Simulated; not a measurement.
# Single-point calculation of Ti₃H (part 3 of 3)

Ti₃H (slab, 4 atoms in the cell); DFT PBE, scalar-relativistic, plane waves, PAW, PAW set soft_1, spin-polarised; cutoff 420 eV, 9×9×1 k-mesh, Gaussian smearing of 0.1 eV, collinear spins. The structure derives from an entry of the Crystallography Open Database.

Geometry of the input (Å; fractional positions):
```
2.9075  0.0000  0.0000
0.0000  2.9075  0.0000
0.0000  0.0000  20.8060
Ti 0.5000  0.5000  0.1923
Ti 0.0000  0.0000  0.2837
Ti 0.5000  0.5000  0.3752
H  0.6667  0.6667  0.4463
```

```
at 4 of the mixer's solves, the last at iteration 19, it left a direction of its history that read negative out of its fit and stepped the other way along it
WARN: The output density's exchange-correlation potential varies sharply where the density is thin. Do not read a vacuum level from v_tot or v_xc, or from such a field of the output density. On a cell that repeats whose density bears no net charge and no dipole along the vacuum's axis use v_es (v_loc + v_h of the components); under efield.dipole_correction with no amplitude use v_es + v_field, which holds any external_charges[].barrier, or the levels of the report's work_function block, which leave it out; under a non-zero efield.amplitude the vacuum is tilted and has no level; on a cell that repeats and bears such a dipole with no correction it is tilted too, and efield.dipole_correction with no amplitude gives each side of its ramp a level where efield: is served; in a cell that repeats whose density bears a net charge (total_charge, or a fill off its count) it is curved and has none; of a slab under crystal.periodic whose density bears no net charge use v_es, which has a level on each side, short of where the two are joined; of another it falls or rises all the way out and has none; of a slab beside external_charges read slab_vacuum_level instead, which it has where they leave it neutral. The grid or the basis barely resolves most such structure, and the values can differ between equally converged runs; as a rule a tighter scf.convergence.dr2_threshold does not remove it. Where the density itself ripples (under the LDA too) a higher basis.ecutwfc lessens it. The files hold the spikes' plane waves up to the density's cutoff. Files: v_tot_of_output_density and the like, and their columns of v_z.tsv (output.write_potential); v_xc_of_output_density and the like, and their columns of v_comp_z.tsv (output.write_potential_components). Measured: with its Gaussian average of σ = 0.25 Å subtracted twice, the exchange-correlation potential is over 0.1 eV at 8 of the grid points where the equally averaged density (valence and model cores) is under 1e-3 e/Å³, and 0.168 eV at the most among them, at an averaged density of 6.5e-9 e/Å³. The input density's (outcome.potential() and, of a run that writes arrays, v_tot and v_xc) is over 0.1 eV, so measured, at 6 points of its own thin density, 0.148 eV at the most. See output.write_potential in the manual, Limitations
SCF converged after 30 iterations
Magnetization: 0.6730 μB (18.8365 up, 18.1635 down)
Absolute magnetization: 0.8348 μB (∫|ρ↑−ρ↓|, with the PAW one-centre terms)
Spin contamination: 0.0420 ħ² per cell (⟨S²⟩ above its minimum at these occupations)
Per-site moments (μB) at R_I (Å): [(0.4231689410434466, 1.155602813296531), (-0.06541171837774334, 1.155602813296531), (0.01684152001373715, 0.6727742792844315), (-0.0018342229925664858, 0.6727742792844315)]
Free energy (F): -7512.763827 eV
Harris-Foulkes:  -7512.763827 eV  (|F-HF|=8.91e-11)
Internal energy: -7512.748123 eV  (E = F + TS)
E sigma→0 (E₀):  -7512.755975 eV
Entropy (-TS):   -0.015704 eV (-3.926 meV/atom)
Fermi energy:    0.517330 eV
Dipole field:    D = -0.091150 V/Å  (p = -0.088601 e·Å, saw-weighted, corrected)
Work function:   Φ+ = 5.9654 eV   Φ− = 4.0689 eV
Levels:          The Fermi level and band energies are counted from a zero that moves with the ramp; work functions are not
--- Per-component energies (eV) ---
  E_band       = -931.236375
  E_kinetic    = 858.211382
  E_local      = -29095.065014  (includes V_loc(G=0)·N_el)
  E_nonlocal   = 183.313692
  E_hartree    = 14047.396713
  E_xc         = -356.231369
  E_vxc        = -446.253954  (∫ρ·V_xc dr)
  E_paw        = -3128.045288  (= ΣΔE_a)
  E_vpaw       = -524.054271  (= ΣTr[D̂ρ^β])
  E_aug_tail   = -0.001174  (compensation charges beyond the density's cutoff)
  E_efield     = 0.004038  (sawtooth field / dipole correction)
  E_vefield    = -2.179290  (∫n·V_field dr)
  E_ewald      = 9977.668898
  E_smearing   = -0.015704  (= −TS)
  E_closure    = -0.000000  (closes the sum)
  Σ components = -7512.763827   (vs F -7512.763827, Δ=0.00e0)
--- Forces (eV/Å), atoms counted from 1 ---
  atom   1  Ti     0.03705820     0.03705820    -0.07304461
  atom   2  Ti    -0.00629618    -0.00629618    -0.47545253
  atom   3  Ti    -0.96347762    -0.96347762    -0.63661694
  atom   4  H      0.93271636     0.93271636     1.18510147
  max |Σ_I F_I| component: 1.26e-5 eV/Å
--- Band table (eV; the first three rows and the last of 50) ---
  k-point 0 ↑: bands = ["-56.4299", "-56.0982", "-55.7627", "-32.8853", "-32.4676", "-32.4609", "-32.4491", "-32.2072", "-32.1900", "-31.9013", "-31.8629", "-31.8426", "-5.0052", "-3.6672", "-2.2794", "-1.5231", "-1.1282", "-0.1547", "0.2621", "1.2836", "1.5789", "1.5876", "2.4187"]
  k-point 1 ↑: bands = ["-56.4244", "-56.0921", "-55.7597", "-32.8799", "-32.5209", "-32.4537", "-32.4426", "-32.2504", "-32.1908", "-31.8974", "-31.8847", "-31.8503", "-4.7587", "-3.4725", "-2.1035", "-1.3911", "-1.0057", "-0.0884", "0.3072", "1.3199", "1.5588", "1.6169", "2.2235"]
  k-point 2 ↑: bands = ["-56.4106", "-56.0766", "-55.7525", "-32.8693", "-32.6341", "-32.4499", "-32.4382", "-32.3603", "-32.1762", "-31.9704", "-31.8785", "-31.8531", "-4.0791", "-2.9747", "-1.7267", "-1.0427", "-0.6740", "0.0791", "0.3684", "1.4791", "1.5959", "1.6469", "1.7517"]
  k-point 24 ↓: bands = ["-55.9797", "-55.9597", "-55.7633", "-32.5804", "-32.5608", "-32.4403", "-32.4318", "-32.2901", "-32.2634", "-32.1348", "-32.1013", "-32.0111", "-1.9751", "-1.4754", "-1.1402", "-0.7082", "-0.6736", "-0.2821", "0.4992", "0.9594", "2.7184", "2.8784", "3.2268"]
--- Löwdin populations: 4 sites ---
  site symbol       q [e]    m [muB]
     0     Ti     11.8526     0.6736
     1     Ti     11.8930    -0.0826
     2     Ti     11.6348     0.0464
     3      H      1.2384    -0.0039
  spilling = 0.010302 (of n_electrons = 37.000000)
```

File populations.tsv:
```
# site	symbol	l	j	q_up	q_dn
# orbitals = lowdin
# n_electrons = 37.000000
# spilling = 0.010302
0	Ti	0_3S	-	0.983762	0.983487
0	Ti	0_4S	-	0.508640	0.422837
0	Ti	1_3P	-	2.994058	2.992860
0	Ti	2_3D	-	1.776658	1.190328
1	Ti	0_3S	-	0.974663	0.973866
1	Ti	0_4S	-	0.454763	0.441530
1	Ti	1_3P	-	2.993772	2.993006
1	Ti	2_3D	-	1.482025	1.579382
2	Ti	0_3S	-	0.975354	0.975150
2	Ti	0_4S	-	0.405863	0.398679
2	Ti	1_3P	-	2.991502	2.991507
2	Ti	2_3D	-	1.467853	1.428848
3	H	0_1S	-	0.617259	0.621157
```

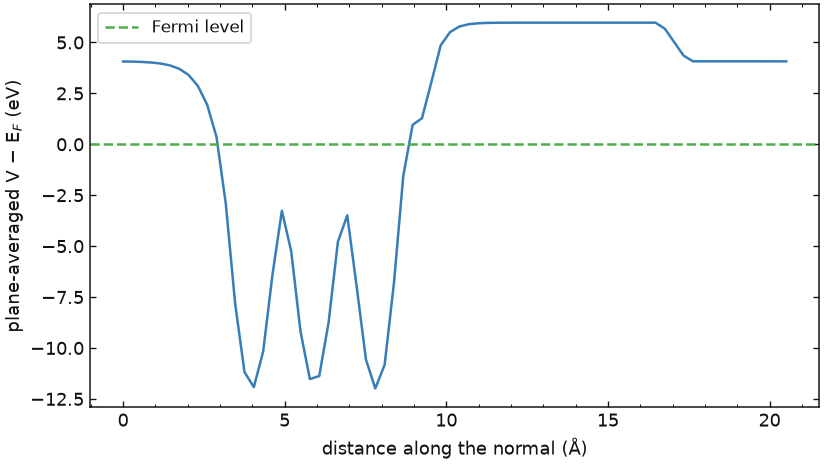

**Figure 1.** Plane average of the electrostatic potential energy of an electron across the cell, from the Fermi level. The vacuum level lies 5.97 eV above the Fermi level on the upper side and 4.07 eV on the lower.

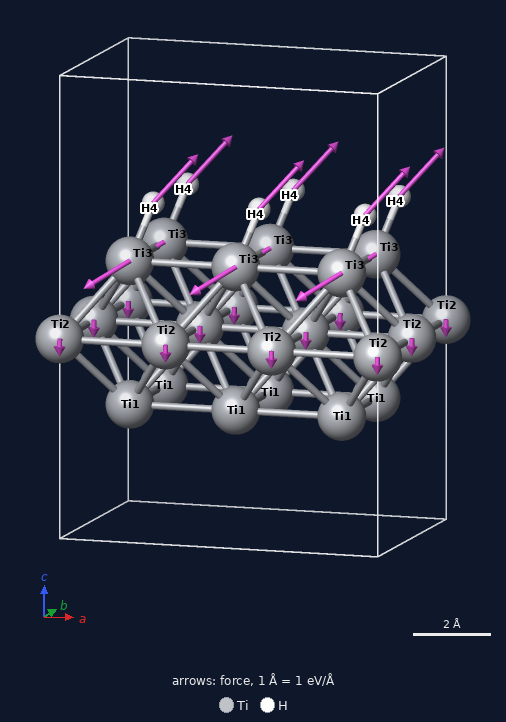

**Figure 2.** Forces on the atoms as pink arrows (ball-and-stick view of the 3 × 2 repeat of the cell, with the vacuum cut short, seen slightly off an axis; atoms are numbered from 1 in the order of the input); the smallest are left out. The largest act on H4 (1.77 eV/Å); Ti3 (1.50 eV/Å). The geometry is not a stationary point of this energy.

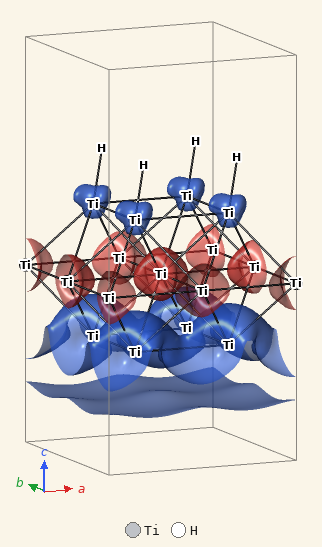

**Figure 3.** Isosurfaces of the magnetisation density (up minus down) at +0.015 (blue) and −0.015 e/Å³ (red), seen slightly off an axis. Sticks mark near contacts. The largest spin moments sit on Ti: +0.4 μB in one cell of 4 atoms: a single local moment. The cell of the calculation (4 atoms) carries 0.7 μB net. The fields are those of the smooth PAW valence density.

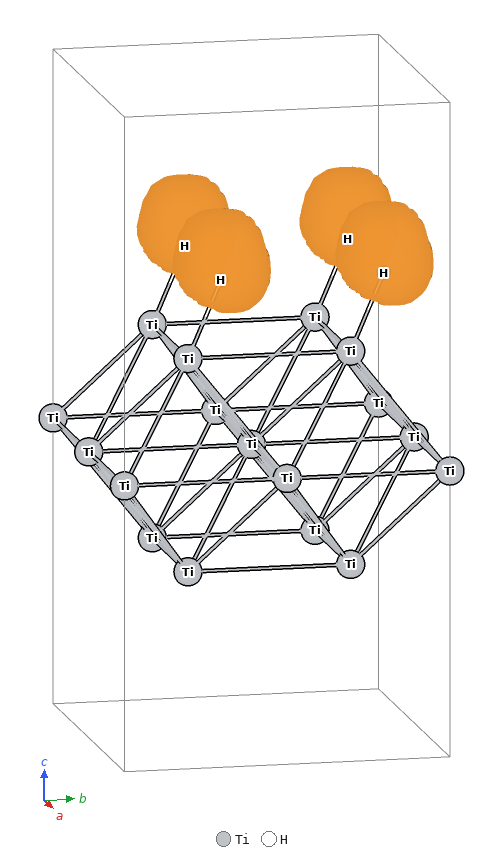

**Figure 4.** Isosurface of the ELF at 0.9 (orange), seen slightly off an axis. Core shells and regions of very low density are left out. Sticks mark near contacts. The ELF exceeds this value in one region around a hydrogen nucleus, counted in one cell of 4 atoms. Along the contacts the grid gives the following. Ti–H (1.63 Å): the ELF climbs to about 1 towards the hydrogen, as it does in any bond to H. Ti–Ti (2.80 Å): the ELF is about 0.20 at the midpoint; no shared electron pair.

Results in brief:

- outcome: converged
- electrons treated: 37
- free energy: −7512.7638 eV
- work function, top face: 5.97 eV
- work function, bottom face: 4.07 eV
- Fermi energy: 0.517 eV
- gap on the k-point mesh: none (metallic)
- net moment of the cell: 0.67 μB
- integrated absolute moment: 0.83 μB
- work function (upper face): 5.97 eV
- largest force (length of the vector): 1.773 eV/Å
- wall time: 93 s
- peak memory: 0.44 GiB

Remarks:

The electronic state found may not be the lowest one. The program warns: the exchange-correlation potential is rough where the density is thin.

Hardware: one thread of Arm Neoverse V1. The host was shared, and the program was a development build.
